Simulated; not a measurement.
## Electronic structure of NiC24 (slab) in real space

Input file:

```
crystal:
  lattice:
    - [4.9300990165, 0.0, 0.0]
    - [-2.4650495082, 4.2695909914, 0.0]
    - [0.0, 0.0, 25.69871234]
  atoms:
    - { symbol: C, position: [0.8333333333, 0.6666666667, 0.3307558716] }
    - { symbol: C, position: [0.8333333333, 0.1666666667, 0.3307558716] }
    - { symbol: C, position: [0.3333333333, 0.6666666667, 0.3307558716] }
    - { symbol: C, position: [0.3333333333, 0.1666666667, 0.3307558716] }
    - { symbol: C, position: [0.6666666667, 0.3333333334, 0.330818521] }
    - { symbol: C, position: [0.6666666667, 0.8333333334, 0.330818521] }
    - { symbol: C, position: [0.1666666667, 0.3333333334, 0.330818521] }
    - { symbol: C, position: [0.1666666667, 0.8333333334, 0.330818521] }
    - { symbol: C, position: [0.1666666667, 0.8333333334, 0.4610562199] }
    - { symbol: C, position: [0.1666666667, 0.3333333334, 0.4610562199] }
    - { symbol: C, position: [0.6666666667, 0.8333333334, 0.4610562199] }
    - { symbol: C, position: [0.6666666667, 0.3333333334, 0.4610562199] }
    - { symbol: C, position: [0.0, 0.5, 0.4611188691] }
    - { symbol: C, position: [0.0, 0.0, 0.4611188691] }
    - { symbol: C, position: [0.5, 0.5, 0.4611188691] }
    - { symbol: C, position: [0.5, 0.0, 0.4611188691] }
    - { symbol: C, position: [0.5, 0.0, 0.5913565681] }
    - { symbol: C, position: [0.5, 0.5, 0.5913565681] }
    - { symbol: C, position: [0.0, 0.0, 0.5913565681] }
    - { symbol: C, position: [0.0, 0.5, 0.5913565681] }
    - { symbol: C, position: [0.3333333333, 0.6666666667, 0.5914192174] }
    - { symbol: C, position: [0.3333333333, 0.1666666667, 0.5914192174] }
    - { symbol: C, position: [0.8333333333, 0.6666666667, 0.5914192174] }
    - { symbol: C, position: [0.8333333333, 0.1666666667, 0.5914192174] }
    - { symbol: Ni, position: [0.5833333333, 0.7916666667, 0.6682158889], spin: 2.0 }
basis:
  ecutwfc: 420
kpoints:
  mp_grid: { grid: [6, 6, 1] }
hamiltonian:
  xc: pbe
  dispersion: d3bj
scf:
  occupations: { method: gaussian, width: 0.05 }
output:
  forces: true
  stress: true
  eigenvalues: true
  populations: true
  write_density: true
  write_potential: true
  elf: true
  volumetric_format: npy
magnetization:
  spin_polarized: true
efield:
  axis: 3
  dipole_correction: true
  ramp_width: 0.04
```

Run with:

```sh
dft run input.yaml --threads 4 --pin off --max-ram 10240MiB --backend cpu --events-out ev --progress --plain --runs-dir out
```

Not relaxed (largest force component 1.5 eV/Å); spin-polarised.

Method: DFT PBE+D3(BJ), scalar-relativistic, plane waves, PAW.

The density is the valence pseudo-density of a PAW calculation; it isn't the true density close to the nuclei.

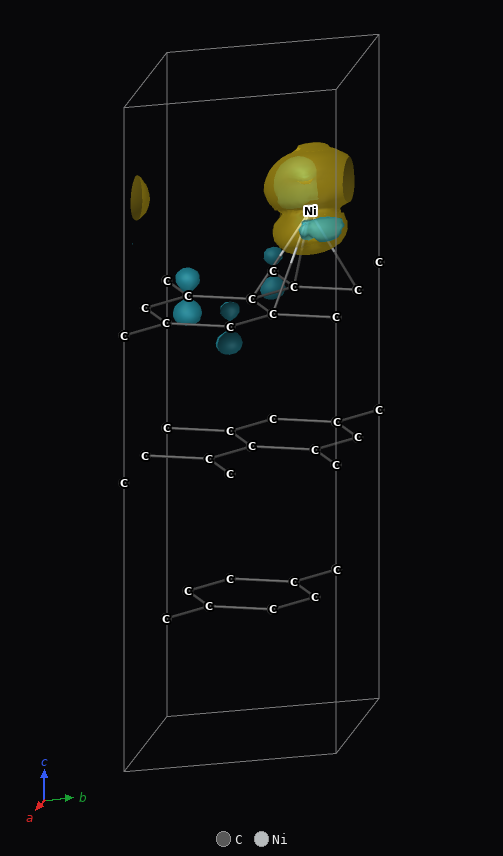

Figure 1. Isosurfaces of the spin density (up minus down) at +0.008 (yellow) and −0.008 e/Å³ (cyan), seen slightly off an axis. Sticks mark near contacts.

### Where is the spin, and how is it ordered?

The spin density sits on Ni: +0.4 μB in one cell of 25 atoms: a single local moment. The cell of the calculation (25 atoms) carries 0.4 μB of net spin moment.

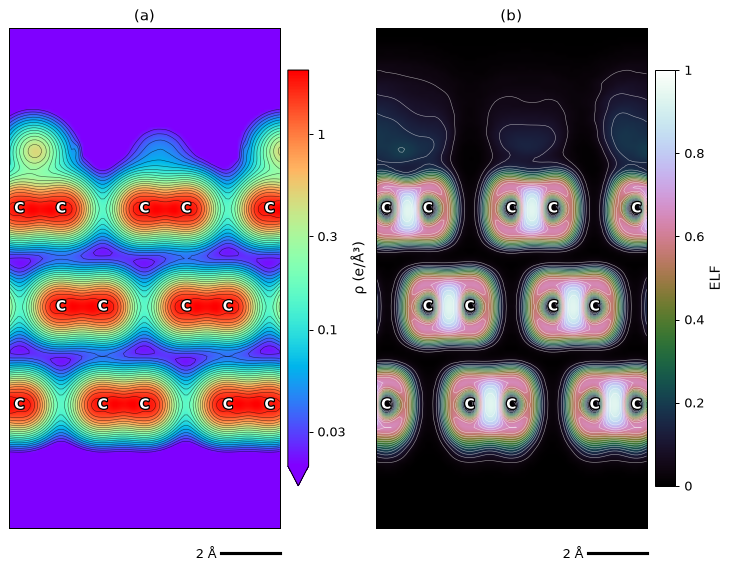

Figure 2. (a) valence electron density; (b) electron localisation function on the (110) plane of the calculation cell, a cut from vacuum to vacuum.

### What does the map show?

The plane passes through C nuclei.
Atoms just off the plane (Ni, 0.9 Å away) can leave unmarked features too.
C–C (1.42 Å): the density is about 2 e/Å³ at the midpoint; the ELF peaks at about 0.95 between the atoms.
The density dies away to nearly zero in the vacuum.

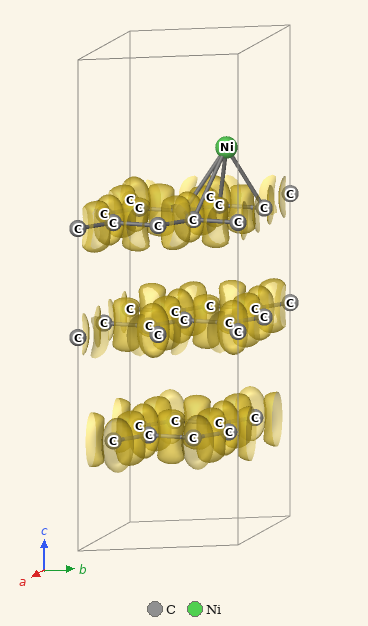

Figure 3. Isosurface of the electron localisation function at 0.7 (yellow), seen slightly off an axis. Core shells and regions of very low density are left out. Sticks mark near contacts.

### Where are the electrons localised?

The ELF exceeds this value in 36 regions between bonded C–C atoms, counted in one cell of 25 atoms. Counts are for one cell; the picture repeats the cell along the surface. Profiles from the grid: Ni–C (2.24 Å): the ELF peaks at about 0.65 in the valence shell of C, 0.7 Å from its nucleus, and is about 0.20 at the midpoint.

### Does the calculation make it a metal, or give it a gap?

It has no gap at the Fermi level in this calculation.

Timing: the PBE+D3(BJ) single point behind this (25 atoms in its input) took 1.7 min on 4 threads of Arm Neoverse V2, with a peak memory of 1.8 GiB. The host was shared with other jobs. The program was a development build.
